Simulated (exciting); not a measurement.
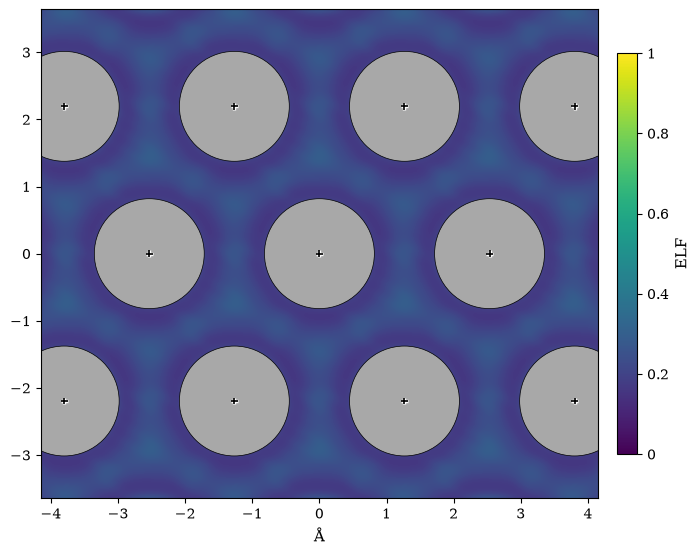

The ELF on a plane through atoms (crosses mark nuclei in the plane; grey discs cover the cores).

Level of theory: Kohn-Sham DFT of a periodic cell, PBE, all-electron LAPW+lo, shipped species files (exciting sodium).

Candidates:
A. Cu, a = 2.53 Å, b = 2.53 Å, c = 4.11 Å, α = 90.00°, β = 90.00°, γ = 120.00°. Space group P6₃/mmc; a cell that goes back to a database of computed crystals (as listed there, or changed since), not necessarily the ambient phase.
B. HgS, a = 5.85 Å, b = 5.85 Å, c = 5.85 Å, α = 90.00°, β = 90.00°, γ = 90.00°. Space group F-43m.
C. CdS, a = 5.83 Å, b = 5.83 Å, c = 5.83 Å, α = 90.00°, β = 90.00°, γ = 90.00°. Space group F-43m.

> Which system is this?

Candidate A: Cu on the (001) plane of the conventional cell, which holds Cu. Cu–Cu (2.53 Å): the ELF is about 0.25 at the midpoint: no shared electron pair shows on this line.

Cost: 3 timed runs behind this (PBE single point; inputs of 2 atoms) needed 3 to 4.1 min of wall time each, on one thread of various Arm Neoverse and Intel Xeon processors. Launch command: `OMP_NUM_THREADS=1 exciting_smp`. The hosts were shared, so the times are rough.
